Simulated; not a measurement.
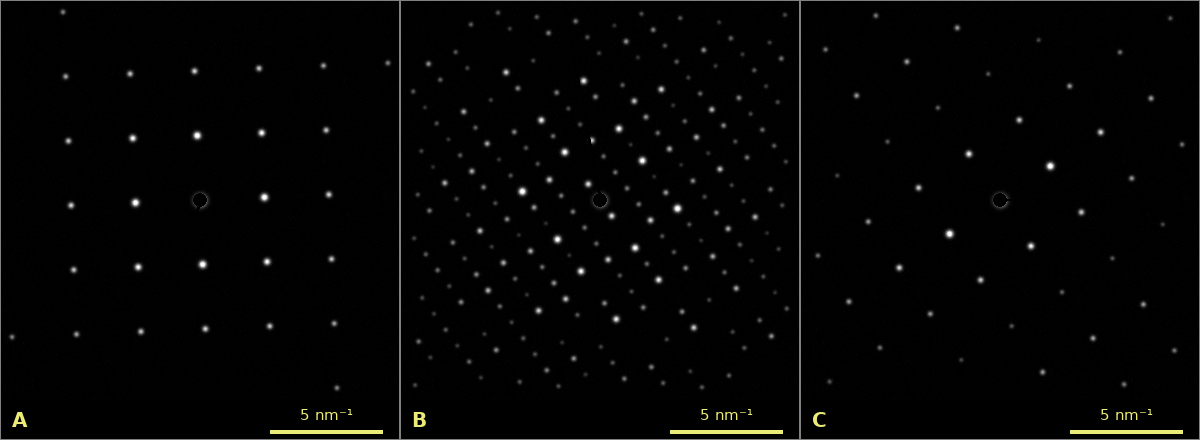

Kinematic electron diffraction patterns (300 kV, B = 0.5 Å², same scale, each along a low-index zone) of three structures of composition Ba, each relaxed at zero pressure with DFT PBEsol, scalar-relativistic, plane waves, PAW.

The structures (standard cells):
1. Im-3m (No. 229), a = 4.872 Å, 2 atoms; generated start, possibly hypothetical
2. I4/mcm (No. 140), a = 7.999 Å, c = 7.323 Å, 8 atoms; started from a database entry (measured or computed)
3. R-3m (No. 166), a = 8.929 Å, c = 33.659 Å (hexagonal axes), 36 atoms; generated start, possibly hypothetical

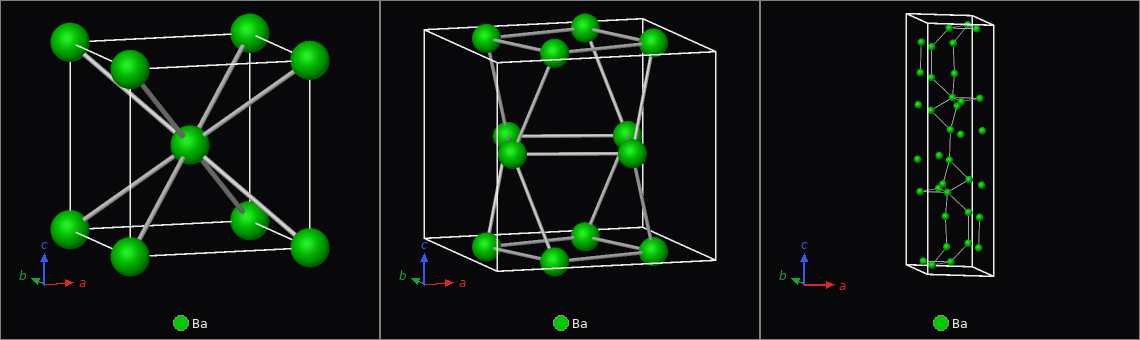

Drawings of the structures 1 to 3, from left to right (each may span several cells).

Which pattern belongs to which structure, and along which zone?

A is structure 1 along [001] or an equivalent direction: square net of 1 -1 0 at d = 3.45 Å and 1 1 0 at d = 3.45 Å, 90.0° apart. B is structure 3 along [100] or an equivalent direction: oblique net of 0 0 3 at d = 11.22 Å and 0 -1 1 at d = 7.54 Å, 77.1° apart (some points of this net are extinct or too weak to see). C is structure 2 along [100] or an equivalent direction: rectangular net of 0 2 0 at d = 4.00 Å and 0 0 2 at d = 3.66 Å, 90.0° apart (some points of this net are extinct or too weak to see).

Which structure lies lowest at this level of theory, and by how much?

Structure 1 (Im-3m, 57.84 Å³ an atom) is the lowest of these; structure 2 (I4/mcm, 58.57 Å³ an atom) lies about 130 meV an atom higher; structure 3 (R-3m, 64.55 Å³ an atom) lies about 490 meV an atom higher. These are static energies at 0 K; other structures, not shown, may lie lower still.

Time and hardware: 3 timed runs behind this (PBEsol cell relaxation) took 5 s to 3 min of wall time each, on 1 to 4 threads (processor not recorded). The program was a development build.
